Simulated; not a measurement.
Start from this file.

```
Co W
1.0
     3.76919    0.00000    0.00000
     0.00000    3.76919    0.00000
     0.00000    0.00000    3.76919
Co W
3 1
Cartesian
  1.8846 1.8846 0.0000
  1.8846 0.0000 1.8846
  0.0000 1.8846 1.8846
  0.0000 0.0000 0.0000
```

### Say what kind of structure these coordinates give.

The structure is one of Co₃W. The lattice is primitive cubic and the space group Pm-3m (No. 221). Prototype: Cu₃Au (L1₂) type. One cell contains 3 Co, 1 W, 4 atoms in all. About every Co there are eight Co and four W in a cuboctahedral arrangement (2.67 Å to Co, 2.67 Å to W). The W atoms are each bonded to twelve Co in a cuboctahedral arrangement at 2.67 Å. The bonds build a three-dimensional framework.

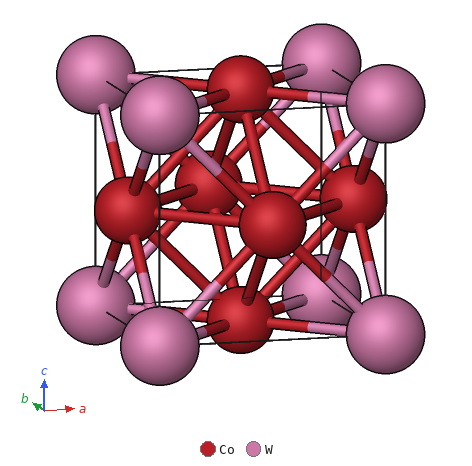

The image is a ball-and-stick drawing of a crystal, viewed slightly off an axis. The wireframe shows the conventional unit cell. Colours: cobalt red, tungsten pink.

Provenance: a structure listed in the Materials Project. Earlier steps of the study, as a rule a relaxation of our own, may have changed the cell and positions, so they can lie some per cent off the listed ones. A calculation with the program used it as input.

At this level of theory the run's own cell isn't at rest (stretched, at -18 GPa), so its distances can differ from those at equilibrium, the more so the softer the solid.

Timing: the r2SCAN single point behind this (4 atoms in its input) needed 3.5 min (wall time) on one thread of Intel Xeon at 2.5 GHz (Skylake/Cascade Lake), with a peak memory of 0.74 GiB. The command was `dft run input.yaml --threads 1 --pin off --max-ram 2560MiB --backend cpu --events-out ev --progress --plain --runs-dir out`. The host was shared, so the time is rough. The program was a development build.
